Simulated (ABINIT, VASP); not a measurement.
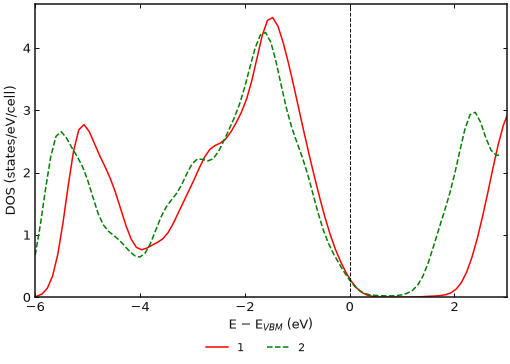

Total densities of states of wurtzite InP, space group P6_3mc (No. 186), 4 atoms in the cell (a = 4.168 Å, c = 6.840 Å (hexagonal axes)), by two methods on the same cell. The DOS curves are built from the levels of the k mesh with Gaussians 0.55 eV wide, which also blur the band edges; ripples of that width can come from the mesh. Each is counted from its own valence-band top.

**Which curve is which? The methods: TB-mBJ (VASP), BP86 (ABINIT).**

1 is TB-mBJ (VASP); 2 is BP86 (ABINIT). TB-mBJ (VASP) gives a gap of 1.61 eV and BP86 (ABINIT) gives a gap of 0.55 eV.

Settings. TB-mBJ (VASP): VASP PAW PBE potentials, release 64 (In_d, P), no spin polarisation, no spin-orbit coupling, 8×8×4 k mesh, 520 eV cutoff, Gaussian smearing of 0.02 eV (VASP 6.6.1). BP86 (ABINIT): JTH PAW PBE v2.0, no spin polarisation, no spin-orbit coupling, 7×7×4 k mesh, 599 eV cutoff, Fermi-Dirac smearing of 0.05 eV (ABINIT).

Gaps are the smallest over all k points computed. The two runs differ in program as well. The PAW data sets were made with another functional. Spin-orbit coupling is left out, which matters for In. The usual form of InP is zincblende. LDA, GGA and most meta-GGA functionals understate gaps. TB-mBJ (VASP): this is a model potential built to give gaps, with no total energy.

Wall times: BP86 band structure in ABINIT, 3.3 min on one thread of Arm Neoverse V1. Each time covers all that its run computed. The hosts were shared with other jobs.
